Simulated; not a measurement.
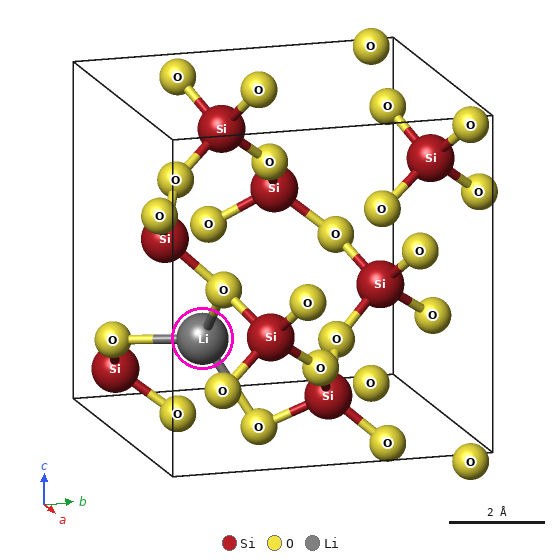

Crystal structure, ball-and-stick style, seen slightly off an axis. The supercell is outlined; an atom on or near a face, edge or corner is repeated at each equivalent position. The host is SiO2, in a cell of 24 sites, and the cell is neutral. A ring marks the defect's site.

> What imperfection does the supercell contain?

An interstitial lithium atom. It is bonded to three O at about 2.0 to 2.2 Å.

Computational set-up: DFT PBE, scalar-relativistic, plane waves, PAW, a 420 eV plane-wave basis, the zone sampled with 2×2×2 points, Gaussian smearing of 0.02 eV, collinear spins.

> Does the defect carry a magnetic moment?

Yes, a net moment of 1.0 μB per cell in this solution.

The atoms were relaxed in the host's cell with DFT PBE, scalar-relativistic, plane waves, PAW.

The PBE relaxation behind this (25 atoms in its input) needed 79 s of wall time on 8 threads of Arm Neoverse V1, with a peak memory of 1.4 GiB. The machine was shared with other jobs. The program was a development build.
